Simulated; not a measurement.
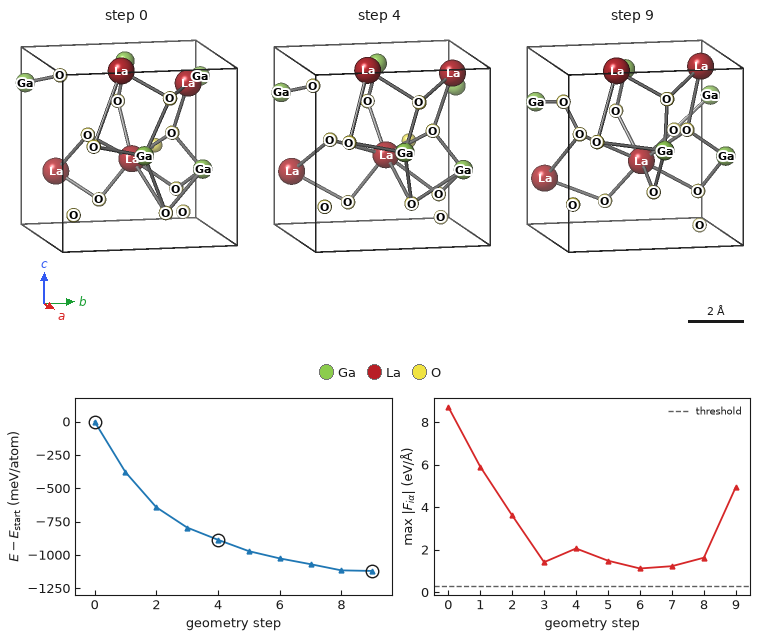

Frames of a relaxation of an amorphous cell of composition LaGaO₃ (coarse preliminary run), marked on the history of the run. A ball-and-stick model of the cell of the calculation, seen slightly off an axis.

Computed with an electronic-structure code, DFT PBE, scalar-relativistic, plane waves, PAW.

The input:
```yaml
crystal:
  lattice:
    - [6.5403547477, 0.0, 0.0]
    - [0.0, 6.5403547477, 0.0]
    - [0.0, 0.0, 6.5403547477]
  atoms:
    - { symbol: Ga, position: [0.5712947818, 0.9035015435, 0.3677763203] }
    - { symbol: Ga, position: [0.8293938692, 0.508258905, 0.4973846274] }
    - { symbol: Ga, position: [0.0958440968, 0.0010663154, 0.8143892925] }
    - { symbol: Ga, position: [0.2816853571, 0.52679437, 0.9452216838] }
    - { symbol: La, position: [0.758740039, 0.392167005, 0.9701106278] }
    - { symbol: La, position: [0.3518550074, 0.5497969525, 0.4047273632] }
    - { symbol: La, position: [0.1291057951, 0.1671426294, 0.3137259022] }
    - { symbol: La, position: [0.6238056195, 0.8075235978, 0.8645933023] }
    - { symbol: O, position: [0.4298392403, 0.2796702799, 0.5624851883] }
    - { symbol: O, position: [0.7177112102, 0.1293167181, 0.1591105613] }
    - { symbol: O, position: [0.0231184545, 0.922704043, 0.0396033291] }
    - { symbol: O, position: [0.8973755994, 0.2022201021, 0.5724271873] }
    - { symbol: O, position: [0.5077252248, 0.7445294616, 0.5692941616] }
    - { symbol: O, position: [0.7411452989, 0.652675287, 0.1559504439] }
    - { symbol: O, position: [0.2915366246, 0.1539717433, 0.8801777463] }
    - { symbol: O, position: [0.0507129307, 0.7546453464, 0.4260301621] }
    - { symbol: O, position: [0.1807950044, 0.5102650457, 0.7053224079] }
    - { symbol: O, position: [0.2937606638, 0.3759578563, 0.1719344792] }
    - { symbol: O, position: [0.3779964098, 0.7984597024, 0.2308645769] }
    - { symbol: O, position: [0.8716556445, 0.6451510843, 0.8239314732] }
basis:
  ecutwfc: 420
kpoints:
  mp_grid: { grid: [1, 1, 1] }
hamiltonian:
  xc: pbe
scf:
  occupations: { method: gaussian, width: 0.1 }
  convergence: { dr2_threshold: 0.0001 }
output:
  forces: true
  stress: false
  eigenvalues: true
relax:
  adjacent_minimum: "off"
  f_tol: 0.3
  max_steps: 10
```

Launched with:
```bash
dft run input.yaml --threads 8 --pin off --max-ram 14336MiB --backend cpu --events-out ev --progress --plain --runs-dir out
```

### Describe the path.

The relaxation stopped without meeting its thresholds, so the last structure isn't shown to be converged. It used up its limit of 10 steps. After 9 geometry steps the energy has fallen by 1120 meV per atom. Largest force component: 8.7 eV/Å at the start, 5 eV/Å at the end. The largest moves, 1.04 Å, are those of O14, O15 and O18. O15 goes along [2 −1 −3]. Largest moves by element: O 1.04 Å, Ga 0.78 Å, La 0.69 Å. The cell stays as it was. Among the contacts that change: Ga3–O16 3.023 → 1.827 Å, O9–O15 2.411 → 1.328 Å, Ga1–O9 2.921 → 1.912 Å, La5–O18 3.741 → 2.738 Å. New near contacts form: Ga1–O9 (2.92 → 1.91 Å), Ga3–O16 (3.02 → 1.83 Å), La5–O11 (3.55 → 2.63 Å), La5–O18 (3.74 → 2.74 Å). Among the angles between lasting bonds that change: O10–Ga1–O13 165.7° → 135.9°, O10–La5–O14 108.2° → 79.6°, Ga3–O11–La8 89.3° → 113.4°. Cost: 10 s on 8 threads of Arm Neoverse V1 (shared host), peak memory 0.47 GiB. From step 0 to 4: La7 moves most (0.63 Å), energy −886 meV per atom. From step 4 to 9: O18 moves most (0.80 Å), energy −234 meV per atom.

| step | E − E(0), meV/atom | largest force component, eV/Å |
| --- | --- | --- |
| 0 | 0.00 | 8.7291 |
| 1 | -378.76 | 5.9152 |
| 2 | -642.27 | 3.6199 |
| 3 | -794.67 | 1.4149 |
| 4 | -886.41 | 2.0601 |
| 5 | -971.62 | 1.4842 |
| 6 | -1025.99 | 1.1183 |
| 7 | -1069.35 | 1.2268 |
| 8 | -1115.82 | 1.6250 |
| 9 | -1120.16 | 4.9560 |

Limits of the set-up: the periodic images lie only 6.5 Å apart, so the values are limited by the cell's size.
